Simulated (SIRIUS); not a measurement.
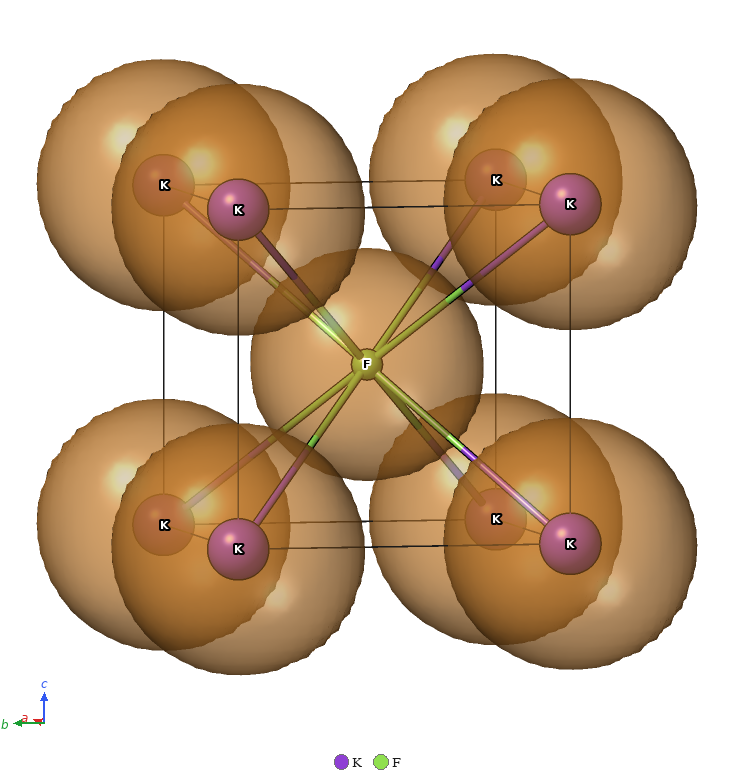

Figure 1: KF. Isosurface of the electron density at 0.15 e/Å³ (orange), seen at an oblique angle. Sticks mark near contacts.

Space group Pm-3m; a cell that goes back to a database of computed crystals (as listed there, or changed since), not necessarily the ambient phase.

Computed with SIRIUS 7.12.0, Kohn-Sham DFT of a periodic cell, PBE, all-electron FP-LAPW.

The calculation treats all electrons.

What does this surface tell about the bonding?

Answer. At this value the density breaks into separate islands. It bridges none of the near contacts. It is pinched off along the sampled K–F (2.82 Å) contacts. On the grid the lowest density along these lines, outside the cores, is 0.09 e/Å³ (K–F, 2.82 Å).

The PBE single point behind this (2 atoms in its input) took 75 s (wall time) on one thread of Arm Neoverse V2. The host was shared with other jobs, which can slow a run.
